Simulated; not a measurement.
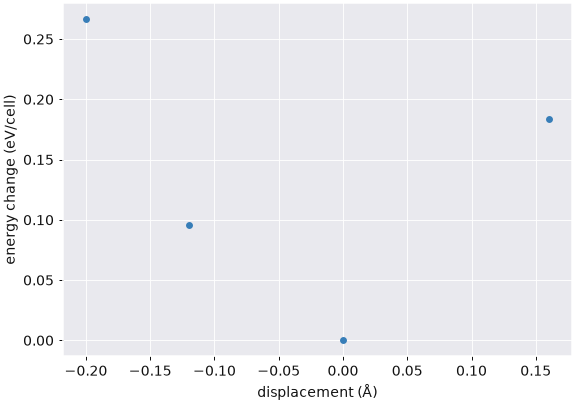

The plot gives the computed energy change against displacement for SiNi₂, space group P6_3/mmc (No. 194).

Cell as given: a = 3.868 Å, b = 3.868 Å, c = 4.917 Å, α = 90.00°, β = 90.00°, γ = 120.00°; 6 atoms.

Calculation: one atom of a crystal moved along a line, all else fixed, by plane-wave density functional theory with PAW datasets, free energies less that of the undisturbed cell; scalar-relativistic. Level: PBEsol, no spin polarisation.

wave cutoff 420 eV; k mesh 12×12×10; occupations Gaussian; smearing width 0.15 eV; k shift (0, 0, 0) (mesh steps); start relaxed; moved atom 5; direction (−0.866, −0.5, 0) (Cartesian unit vector).

The numbers behind the figure:

```tsv
displacement (Å)	energy change (eV/cell)
-0.20	0.2666
-0.12	0.0957
0.00	0.0000
0.16	0.1840
```

Keep in mind: no spin polarisation, a magnetic state may lie lower.

Cost: 4 of the runs behind this (PBEsol single point; inputs of 6 atoms) took 23 to 61 s of wall time each, on one thread of Arm Neoverse V2. The hosts were shared with other jobs. The program was a development build.
